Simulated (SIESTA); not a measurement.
# GaSb: 7 runs along one coordinate

System: GaSb (F-43m, 2 atoms in the cell).
Method: Kohn-Sham DFT of a periodic cell, AM05, PseudoDojo 0.4 standard, converted to PSML, no spin polarisation (SIESTA 5.4.2).

The 7 runs differ only in the geometry, by an even scaling of the cell at fixed fractional positions. The structure derives from an entry of the Crystallography Open Database.

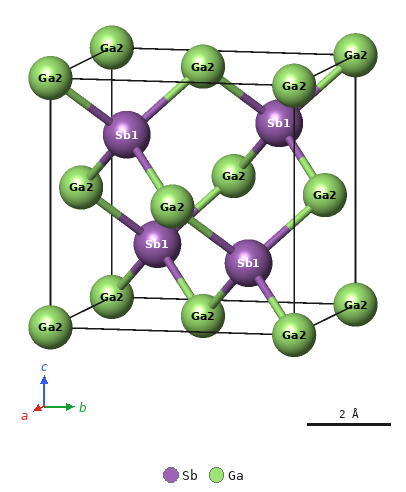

Figure 1. The structure of run 4 (ball-and-stick view of the cell 4 times as large as that of the calculation, set on its symmetry axes, seen slightly off an axis; atoms are numbered from 1 in the order of the input).

## Input of run 4
```
SystemName                      GaSb
SystemLabel                     GaSb
NumberOfSpecies                 2
NumberOfAtoms                   2
%block ChemicalSpeciesLabel
  1  51 Sb
  2  31 Ga
%endblock ChemicalSpeciesLabel

LatticeConstant                 1.0 Ang
%block LatticeVectors
     0.0000000000     3.0590000000     3.0590000000
     3.0590000000     0.0000000000     3.0590000000
     3.0590000000     3.0590000000     0.0000000000
%endblock LatticeVectors
AtomicCoordinatesFormat         Fractional
%block AtomicCoordinatesAndAtomicSpecies
     0.7500000000     0.7500000000     0.7500000000  1  Sb
     0.0000000000     0.0000000000     0.0000000000  2  Ga
%endblock AtomicCoordinatesAndAtomicSpecies

%block kgrid.MonkhorstPack
    8   0   0  0.0
    0   8   0  0.0
    0   0   8  0.0
%endblock kgrid.MonkhorstPack
XC.Functional                   GGA
XC.Authors                      AM05
PAO.BasisSize                   DZP
PAO.EnergyShift                 0.002 Ry
Mesh.Cutoff                     800 Ry
OccupationFunction              FD
ElectronicTemperature           0.05 eV
MaxSCFIterations                120
SCF.MustConverge                false
SCF.Mixer.Method                Pulay
SCF.Mixer.Weight                0.25
SCF.Mixer.History               8
SCF.DM.Tolerance                5.0e-05
SCF.H.Tolerance                 1.0e-03 eV
WriteForces                     true
Charge.Mulliken                 end
%block PAO.Basis
  Ga 4
  n=4 0 2
    6.830 0.000
  n=4 1 2
    9.500 0.000
  n=3 2 1
    3.752
  n=4 2 1
    9.500
%endblock PAO.Basis
```

Command:
```bash
siesta < GaSb.fdf > GaSb.out 2>&1
```

Run 3 differs from it as follows:
```diff
-     0.0000000000     3.0590000000     3.0590000000
-     3.0590000000     0.0000000000     3.0590000000
-     3.0590000000     3.0590000000     0.0000000000
+     0.0000000000     3.0384691801     3.0384691801
+     3.0384691801     0.0000000000     3.0384691801
+     3.0384691801     3.0384691801     0.0000000000
```

## Results, with one run withheld

| run | volume per atom (Å³) | free energy per atom, from the lowest run given (meV) | pressure (GPa) | gap on the mesh (eV) |
| --- | --- | --- | --- | --- |
| 1 | 26.907 | 32.55 | 4.93 | 0.50 |
| 2 | 27.480 | 17.62 | 3.46 | 0.33 |
| 3 | 28.052 | ? | ? | ? |
| 4 | 28.625 | 2.25 | 1.12 | 0.00 |
| 5 | 29.197 | 0.00 | 0.15 | 0.00 |
| 6 | 29.770 | 1.12 | −0.76 | 0.00 |
| 7 | 30.342 | 5.26 | −1.54 | 0.00 |

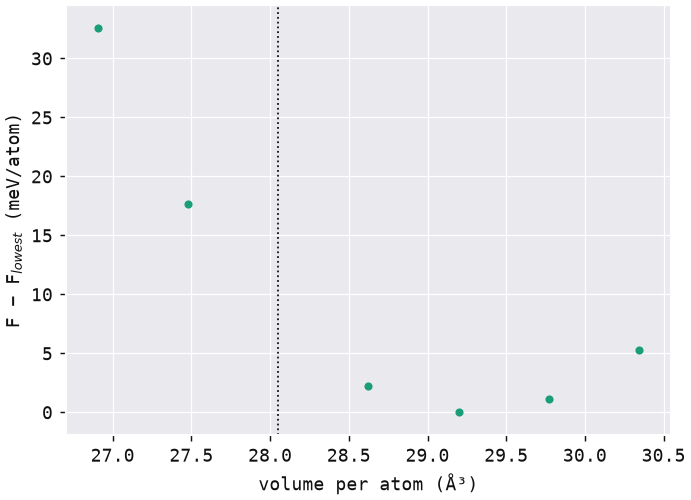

Figure 2. Free energy per atom of the runs given; the dotted line marks run 3.

Estimate the energy of run 3 from the others.

A cubic polynomial in V^(−2/3) (the Birch–Murnaghan form), fitted to the 6 runs given, misses them by at most 0.16 meV per atom. With x = V^(−2/3) − 0.10674 Å⁻², it reads F = 1.7653 + 2446.1 x + 8.7134e+05 x² + 7.7078e+06 x³ (meV per atom). At run 3 it gives 7.81 meV per atom, and the run itself gives 7.64. The slope of the fit gives a pressure −dF/dV of 2.16 GPa there, and the run prints 2.18 GPa. The fit has its minimum at 29.262 Å³ per atom, where V d²F/dV² gives 45.2 GPa: the bulk modulus at this level, since symmetry fixes the shape and the positions. The gap on the mesh lies between 0.00 eV (run 4) and 0.50 eV (run 1); run 3 has 0.17 eV. These are gaps of this functional on this mesh, which can miss the band edges; they aren't the measured gap.

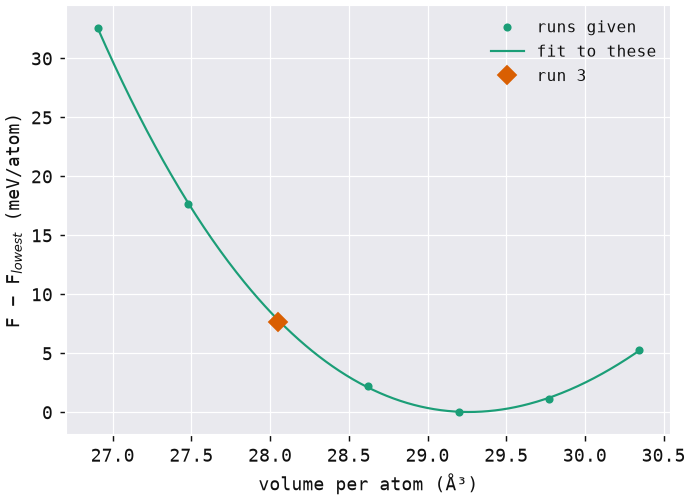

Figure 3. The fit and the withheld run.

## Some lines of the output (run 3)
```
[...]
outcell: Cell volume (Ang**3)        :     56.1041
stepf: Fermi-Dirac step function
siesta: Etot    =     -4542.276801
siesta: FreeEng =     -4542.276937
        iscf     Eharris(eV)        E_KS(eV)     FreeEng(eV)     dDmax    Ef(eV) dHmax(eV)
siesta: E_KS(eV) =            -4542.3206
siesta: E_KS - E_eggbox =     -4542.3206
siesta: Etot    =     -4542.320576
siesta: FreeEng =     -4542.320887
siesta:         Fermi =      -4.471429
siesta: Cell volume =         56.104087 Ang**3
    Orbital volume contribution        =           3.149278 eV
```

Notes on the run: xc_check: WARNING: Pseudopotential generated with GGA PBEsol functional. Points of doubt noted for this run: mulliken charges mean little with such far-reaching orbitals. With a small basis of atomic orbitals these values can differ much from converged plane-wave results.

Time and hardware: 7 timed runs behind this (AM05 single point; inputs of 2 atoms) needed 65 to 74 s of wall time each (median 70 s), on one thread of Arm Neoverse V1. The hosts were shared, so the times are rough.
